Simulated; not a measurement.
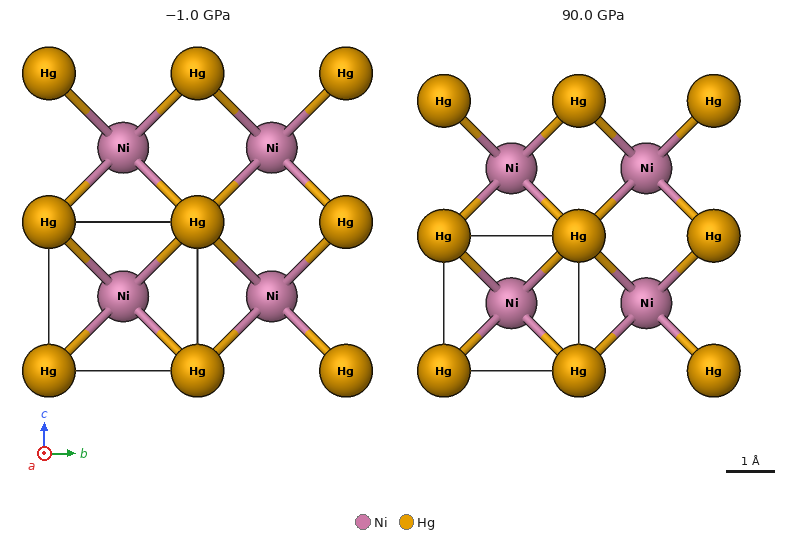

Crystalline NiHg (set up in P4/mmm), relaxed (cell and atoms) at several target pressures. The picture shows the first and the last member. A ball-and-stick model of the cell of the calculation, repeated 1 × 2 × 2 with one cell outlined, seen along the a axis.

Computed with an electronic-structure code: DFT PBEsol, scalar-relativistic, plane waves, PAW. (plane-wave cutoff 420 eV; k-point mesh 14 × 14 × 14; occupations gaussian; smearing width 0.1 eV; no spin polarisation; cell and atoms relaxed; force threshold 0.008 eV/Å)

| pressure (GPa) | volume (Å³/atom) | a (Å) |
| --- | --- | --- |
| −1.0 | 14.837 | 3.095 |
| 0.0 | 14.737 | 3.088 |
| 1.0 | 14.641 | 3.082 |
| 4.0 | 14.377 | 3.063 |
| 12.0 | 13.786 | 3.021 |
| 25.0 | 13.066 | 2.967 |
| 50.0 | ? | ? |
| 90.0 | 11.105 | 2.811 |

Q: Estimate the missing row from the others, and compare with the calculation.

A: Murnaghan's form V = V₀(1 + B′P/B₀)^(−1/B′), with V₀ = 14.737 Å³ from the row at zero pressure, fits the other rows with B₀ = 155 GPa and B′ = 4.61 (largest miss 0.007 Å³). At 50.0 GPa it gives 14.737 × (1 + 4.61 × 50.0/155)^(−1/4.61) = 12.094 Å³ per atom. The calculation gives 12.104 Å³/atom (a = 2.893 Å). The estimate is 0.010 Å³/atom too low. From the first member to the last: Hg–Ni 2.681 → 2.434 Å.

The whole series:

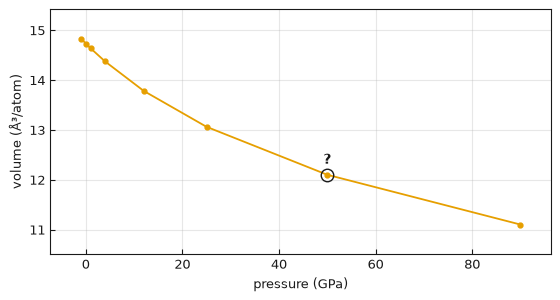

Cost: 8 of the runs behind this (inputs of 2 atoms) took 30 to 40 s of wall time each (median 35 s), on one thread (processor not recorded). Of these: PBEsol cell relaxation, 40 s. Launch command: `dft run input.yaml --threads 1 --pin off --max-ram 1331MiB --backend cpu --events-out ev --progress --plain --runs-dir out`. The program was a development build.
